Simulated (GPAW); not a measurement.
# CsGeBr3 (R3m) in GPAW: convergence with k mesh

Aim: find how far k mesh must go before the results for CsGeBr3 settle, at PBE. This setting moves, with any that are tied to it; all else stays.

Everything below comes from runs of GPAW 26.7.0. Logs are shortened: lines on timing, memory, paths and dates and some standing lists are left out, and cuts for length are marked. The log counts tension as positive stress, the text compression.

### 1 The crystal as given

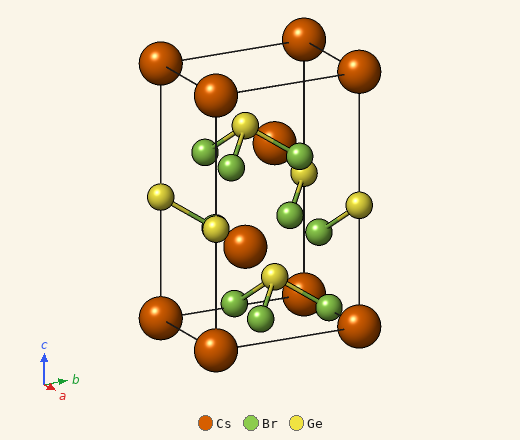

The structure, seen slightly off an axis (caesium orange, bromine green, germanium yellow).

The cell comes from a database or a generator and needn't be the stable form of this composition.

### 2 With k mesh 1 × 1 × 1

File run.py:

```python
from ase import Atoms
from ase.dft.bandgap import bandgap
from ase.io import write
from ase.units import GPa
from gpaw import GPAW, PW

atoms = Atoms(['Cs', 'Br', 'Br', 'Br', 'Ge'],
              cell=[[3.9692828316, 2.2916665113, 3.3349688208],
                    [-3.9692828316, 2.2916665113, 3.3349688208],
                    [0.0, -4.5833330226, 3.3349688208]],
              scaled_positions=[[0.00130404, 0.00130404, 0.00130404],
                                [0.50547246, 0.02866813, 0.50547246],
                                [0.50547246, 0.50547246, 0.02866813],
                                [0.02866813, 0.50547246, 0.50547246],
                                [0.47708291, 0.47708291, 0.47708291]],
              pbc=True)

calc = GPAW(mode=PW(600),
            xc='PBE',
            kpts={'size': (1, 1, 1), 'gamma': True},
            occupations={'name': 'fermi-dirac', 'width': 0.05},
            nbands=31,
            convergence={'density': 1e-05, 'energy': 1e-05},
            maxiter=100,
            txt='gpaw.txt')
atoms.calc = calc
energy = atoms.get_potential_energy()
forces = atoms.get_forces()
stress = atoms.get_stress()
calc.write('gs.gpw')
write('result.traj', atoms)
print(f'Energy: {energy:.6f} eV')
print('Forces (eV/A):')
print(forces.round(4))
print('Stress (GPa):', (stress / GPa).round(3))
print('Fermi level:', round(calc.get_fermi_level(), 4), 'eV')
print(f'Gap: {bandgap(calc)[0]:.4f} eV, direct: {bandgap(calc, direct=True)[0]:.4f} eV')
```

Potentials or basis: GPAW PAW data sets (gpaw-data 1.2.1), pw.

Started as:

```console
OMP_NUM_THREADS=1 python run.py
```

gpaw.txt:

```text
__  _  _
 | _ |_)|_||  |
 |__||  | ||/\| - 26.7.0

Input parameters:
  mode=PW(ecut=600.0),
  convergence={'density': 1e-05, 'energy': 1e-05},
  kpts=MonkhorstPack(size=(1, 1, 1), gamma=True),
  maxiter=100,
  nbands=31,
  occupations=Occupations(name='fermi-dirac', width=0.05),
  xc=XC(name='PBE')

Diagonalizing LCAO Hamiltonian
Converting LCAO to pw mode

            Ger

       Br       Br

            Cs

Atoms  # Å, Bohr magnetons
|   | symbol |         x |         y |        z |    initial magnetic moments |
|---|--------|-----------|-----------|----------|-----------------------------|
| 0 |     Cs | -0.000000 |  0.000000 | 0.013047 | ( 0.0000,  0.0000,  0.0000) |
| 1 |     Br |  1.892571 | -1.092677 | 3.467077 | ( 0.0000,  0.0000,  0.0000) |
| 2 |     Br | -0.000000 |  2.185353 | 3.467077 | ( 0.0000,  0.0000,  0.0000) |
| 3 |     Br | -1.892571 | -1.092677 | 3.467077 | ( 0.0000,  0.0000,  0.0000) |
| 4 |     Ge |  0.000000 | -0.000000 | 4.773170 | ( 0.0000,  0.0000,  0.0000) |

Unit cell  # Å
| periodic |         x |         y |        z |  lengths |    angles |
|----------|-----------|-----------|----------|----------|-----------|
|      yes |  3.969283 |  2.291667 | 3.334969 | 5.668241 | 88.896874 |
|      yes | -3.969283 |  2.291667 | 3.334969 | 5.668241 | 88.896874 |
|      yes |  0.000000 | -4.583333 | 3.334969 | 5.668241 | 88.896874 |

Number of symmetries: 6
Symmetry operations  # r_c * U_cc + t_c -> r_c
|   | kind |            matrix            |
|---|------|------------------------------|
| 0 |  E   |  1, 0, 0,  0, 1, 0,  0, 0, 1 |
| 1 |  σ   |  1, 0, 0,  0, 0, 1,  0, 1, 0 |
| 2 |  σ   |  0, 1, 0,  1, 0, 0,  0, 0, 1 |
| 3 |  C3  |  0, 1, 0,  0, 0, 1,  1, 0, 0 |
| 4 |  C3  |  0, 0, 1,  1, 0, 0,  0, 1, 0 |
| 5 |  σ   |  0, 0, 1,  0, 1, 0,  1, 0, 0 |

BZ-sampling:
  Number of BZ points: 1
  Number of IBZ points: 1

  Monkhorst-Pack size: [1, 1, 1]
  Monkhorst-Pack shift: [0, 0, 0]

K-points  # in reciprocal-cell coordinates
|   |                                coordinates |     weight |
|---|--------------------------------------------|------------|
| 0 | (  0.00000000,   0.00000000,   0.00000000) | 1.00000000 |

Plane wave coefficients: 3043
Cutoff: 600.0 eV

Spin-components: 1 (collinear spins)
Bands:           31
Projectors:      25
Spin-degeneracy: 2
Datatype:        float64

Parallelization:
  kpt:    1
  domain: 1
  band:   1

Density:
  Valence electrons: 34.0
  Components: 1
  Grid points: [35 35 35]
  Charge: 0.0  # |e|

Potential:
  Grid points: [35 35 35]

species:
  Cs:
    name:    Caesium
    Z:       55.0
    valence: 9
    core:    46
    charge:  0.0  # [|e|]
    compensation charges:
      type: gauss
      rc: 0.33  # [Å]
      lmax: 2
    cutoffs:
      filter: 2.06  # [Å]
      core: 2.51  # [Å]
    projectors
    | kind |    occ | energy [eV] | rcut [Å] |
    |------|--------|-------------|----------|
    |   5s |  2.000 |     -26.706 |    1.164 |
    |   6s |  1.000 |      -2.085 |    1.164 |
    |   5p |  6.000 |     -13.523 |    1.058 |
    |    p |        |      13.688 |    1.058 |
    |    d |        |       0.000 |    1.058 |

    Using partial waves for Cs as LCAO basis

  Br:
    name:    Bromine
    Z:       35.0
    valence: 7
    core:    28
    charge:  0.0  # [|e|]
    compensation charges:
      type: gauss
      rc: 0.35  # [Å]
      lmax: 2
    cutoffs:
      filter: 1.98  # [Å]
      core: 2.38  # [Å]
    projectors
    | kind |    occ | energy [eV] | rcut [Å] |
    |------|--------|-------------|----------|
    |   4s |  2.000 |     -20.121 |    1.111 |
    |   4p |  5.000 |      -7.861 |    1.111 |
    |    s |        |       7.091 |    1.111 |
    |    p |        |      19.351 |    1.111 |
    |    d |        |       0.000 |    1.111 |

    Using partial waves for Br as LCAO basis

  Ge:
    name:    Germanium
    Z:       32.0
    valence: 4
    core:    28
    charge:  0.0  # [|e|]
    compensation charges:
      type: gauss
      rc: 0.32  # [Å]
      lmax: 2
    cutoffs:
      filter: 1.77  # [Å]
      core: 3.42  # [Å]
    projectors
    | kind |    occ | energy [eV] | rcut [Å] |
    |------|--------|-------------|----------|
    |   4s |  2.000 |     -11.726 |    1.005 |
    |   4p |  2.000 |      -3.896 |    1.005 |
    |    s |        |      15.485 |    1.005 |
    |    p |        |      23.315 |    1.005 |
    |    d |        |       0.000 |    1.005 |

    Using partial waves for Ge as LCAO basis

Reference energy: -481604.457526  # eV

eigensolver:
  PPCG
  Converge bands: occupied
  niter=2

density mixing:
  MSR1-Mixer
  Pratt-step length: 0.05
  Maximum mixing coefficient: 0.75
  Old densities: 10
  SVD Regularization: 0.005
  Good broyden scale: 1.0
  Trust region scale: 1.0
  Backstep threshold: 4.0
  History deletion threshold: 6.0
  Fourier metric: weight=20.0, sigma=0.015

occupation numbers:
  Fermi-Dirac:
    width: 0.0500  # eV

poisson solver:
  ecut: 4800.0  # eV

xc functional:
[... 9 lines left out ...]
|iter     | |      energy | eigst |  dens |
|---------|-|-------------|-------|-------|
|iter:   1| |  -18.336645 | -1.00 |       |
|iter:   2| |  -18.263443 | -3.13 | -1.20 |
|iter:   3| |  -17.977557 | -2.27 | -1.23 |
|iter:   4| |  -17.972602 | -3.37 | -1.80 |
|iter:   5| |  -17.972085 | -4.34 | -2.29 |
|iter:   6| |  -17.972232 | -5.14 | -2.63 |
|iter:   7| |  -17.972255c| -6.39 | -3.28 |
|iter:   8| |  -17.972257c| -7.44c| -3.80 |
|iter:   9| |  -17.972258c| -7.73c| -4.69 |
|iter:  10| |  -17.972258c| -8.48c| -5.39c|

Converged in 10 steps
Energy contributions relative to reference atoms: (reference = -481604.457526)

Energy contributions:
  Kinetic:          24.978392
  Coulomb:         -26.004660
  Zero:             -0.051749
  External:          0.000000
  Xc:              -16.894241
  Entropy:          -0.000000
  Spinorbit:         0.000000
  ----------------------------
  Free energy:     -17.972258
  Extrapolated:    -17.972258

dipole moment: (-0.000000, -0.000000, -87.022745)  # |e|*Ang

Fermi level: 3.246
Eigenvalues  # (at kpt = [0.000, 0.000, 0.000])
| band index |      eig [eV] | occ [0-2] |
|------------|---------------|-----------|
|          0 |       -18.679 |     2.000 |
|        ... |               |           |
|          9 |        -1.676 |     2.000 |
|         10 |        -1.044 |     2.000 |
|         11 |         0.612 |     2.000 |
|         12 |         0.613 |     2.000 |
|         13 |         0.751 |     2.000 |
|         14 |         0.878 |     2.000 |
[... 8 lines left out ...]
|         23 |         8.652 |     0.000 |
|         24 |         8.677 |     0.000 |
|        ... |               |           |
|         30 |        12.841 |     0.000 |

Gap: 5.102 eV
Transition (v -> c):
  (s=0, k=0, n=16, [0.00, 0.00, 0.00]) -> (s=0, k=0, n=17, [0.00, 0.00, 0.00])
No difference between direct/indirect transitions

Forces  # eV/Ang
|        x |        y |        z |
|----------|----------|----------|
| -0.00000 | -0.00000 | -0.12925 |  # Cs   0
|  0.40924 | -0.23627 | -0.64529 |  # Br   1
| -0.00000 |  0.47255 | -0.64529 |  # Br   2
| -0.40924 | -0.23627 | -0.64529 |  # Br   3
|  0.00000 |  0.00000 |  2.06517 |  # Ge   4

Stress tensor  # eV/Ang^3
|         x |         y |         z |
|-----------|-----------|-----------|
| -0.005487 | -0.000000 | -0.000000 |
| -0.000000 | -0.005487 |  0.000000 |
| -0.000000 |  0.000000 |  0.002804 |

# Writing to gs.gpw (mode='')
```

stdout:

```text
Energy: -17.972258 eV
Forces (eV/A):
[[-0.     -0.     -0.1292]
 [ 0.4092 -0.2363 -0.6453]
 [-0.      0.4725 -0.6453]
 [-0.4092 -0.2363 -0.6453]
 [ 0.      0.      2.0652]]
Stress (GPa): [-0.879 -0.879  0.449  0.    -0.    -0.   ]
Fermi level: 3.2455 eV
Gap: 5.1019 eV, direct: 5.1019 eV
```

Run time: 5.7 s. Hardware: 1 thread of Arm Neoverse V2, shared host; peak memory 0.19 GiB.

What came out:

```
Free energy            : -17.9723 eV
Pressure               : 0.4 GPa
Largest force          : 2.065 eV/Å
Band gap on the k mesh : 5.10 eV, direct
```

### 3 With k mesh 2 × 2 × 2

Changes to run.py since step 2:

```diff
@@ -19,3 +19,3 @@
             xc='PBE',
-            kpts={'size': (1, 1, 1), 'gamma': True},
+            kpts={'size': (2, 2, 2), 'gamma': True},
             occupations={'name': 'fermi-dirac', 'width': 0.05},
```

Potentials or basis: GPAW PAW data sets (gpaw-data 1.2.1), pw.

Started as:

```console
OMP_NUM_THREADS=1 python run.py
```

Run time: 16 s. Hardware: 1 thread of Arm Neoverse V2, shared host; peak memory 0.21 GiB.

Results:

* Free energy: -15.3159 eV
* Pressure: 2.2 GPa
* Largest force: 0.388 eV/Å
* Band gap on the k mesh: 1.16 eV, direct

### 4 With k mesh 3 × 3 × 3

Changes to run.py since step 3:

```diff
@@ -19,3 +19,3 @@
             xc='PBE',
-            kpts={'size': (2, 2, 2), 'gamma': True},
+            kpts={'size': (3, 3, 3), 'gamma': True},
             occupations={'name': 'fermi-dirac', 'width': 0.05},
```

Started as:

```console
OMP_NUM_THREADS=1 python run.py
```

It took 22 s on 1 thread of Arm Neoverse V2, shared host; peak memory 0.22 GiB.

The run converged. Its results:

```yaml
Free_energy: -15.9851 eV
Pressure: 0.6 GPa
Largest_force: 0.396 eV/Å
Band_gap_on_the_k_mesh: 3.40 eV, direct
```

### 5 With k mesh 4 × 4 × 4

Changes to run.py since step 4:

```diff
@@ -19,3 +19,3 @@
             xc='PBE',
-            kpts={'size': (3, 3, 3), 'gamma': True},
+            kpts={'size': (4, 4, 4), 'gamma': True},
             occupations={'name': 'fermi-dirac', 'width': 0.05},
```

Started as:

```console
OMP_NUM_THREADS=1 python run.py
```

Run time: 42 s. Hardware: 1 thread of Arm Neoverse V2, shared host; peak memory 0.25 GiB.

Results (log left out):

* Free energy: -15.8604 eV
* Pressure: 1.0 GPa
* Largest force: 0.199 eV/Å
* Band gap on the k mesh: 1.19 eV, direct

### 6 With k mesh 5 × 5 × 5

Changes to run.py since step 5:

```diff
@@ -19,3 +19,3 @@
             xc='PBE',
-            kpts={'size': (4, 4, 4), 'gamma': True},
+            kpts={'size': (5, 5, 5), 'gamma': True},
             occupations={'name': 'fermi-dirac', 'width': 0.05},
```

Potentials or basis: GPAW PAW data sets (gpaw-data 1.2.1), pw.

Started as:

```console
OMP_NUM_THREADS=1 python run.py
```

Wall time 61 s (1 thread of Arm Neoverse V2, shared host); peak memory 0.28 GiB.

Results (log left out):

```yaml
Free_energy: -15.8948 eV
Pressure: 0.8 GPa
Largest_force: 0.271 eV/Å
Band_gap_on_the_k_mesh: 2.22 eV, direct
```

### 7 With k mesh 6 × 6 × 6

Changes to run.py since step 6:

```diff
@@ -19,3 +19,3 @@
             xc='PBE',
-            kpts={'size': (5, 5, 5), 'gamma': True},
+            kpts={'size': (6, 6, 6), 'gamma': True},
             occupations={'name': 'fermi-dirac', 'width': 0.05},
```

Started as:

```console
OMP_NUM_THREADS=1 python run.py
```

It took 1.7 min on 1 thread of Arm Neoverse V2, shared host; peak memory 0.35 GiB.

Results (log left out):

```yaml
Free_energy: -15.8848 eV
Pressure: 0.9 GPa
Largest_force: 0.246 eV/Å
Band_gap_on_the_k_mesh: 1.19 eV, direct
```

### 8 Summary

| k mesh | energy less the tightest run, at zero smearing (meV/atom) | pressure (GPa) | largest force (eV/Å) | gap on the mesh (eV) | SCF cycles | CPU time (s) | peak memory (GiB) |
| --- | --- | --- | --- | --- | --- | --- | --- |
| 1 × 1 × 1 | -417.48 | 0.44 | 2.065 | 5.102 | 10 | 5.7 | 0.19 |
| 2 × 2 × 2 | 113.79 | 2.18 | 0.388 | 1.165 | 10 | 16 | 0.21 |
| 3 × 3 × 3 | -20.05 | 0.60 | 0.396 | 3.403 | 10 | 22 | 0.22 |
| 4 × 4 × 4 | 4.90 | 0.99 | 0.199 | 1.189 | 10 | 42 | 0.25 |
| 5 × 5 × 5 | -2.00 | 0.84 | 0.271 | 2.215 | 10 | 61 | 0.28 |
| 6 × 6 × 6 | 0.00 | 0.89 | 0.246 | 1.192 | 10 | 100 | 0.35 |

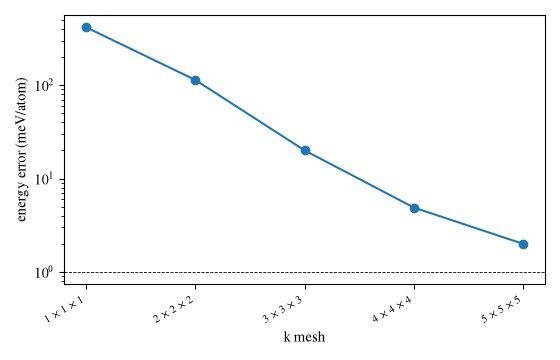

Size of the energy error against the tightest run, which is left out; errors under 0.01 meV/atom are drawn at 0.01, and the dashed line marks 1 meV/atom.

Against the tightest run, the pressure stays within 0.1 GPa from 4 × 4 × 4 on. Not settled before the last step: the energy (to 1 meV/atom), the largest force (to 0.005 eV/Å), the gap on the mesh (to 0.01 eV). Meshes of other sizes hit other points, so gaps and Fermi surfaces needn't settle smoothly. The tightest run that finished is the yardstick and may itself not be fully converged.

Caveats: spin-orbit coupling is left out, which moves the levels of the heavy elements.
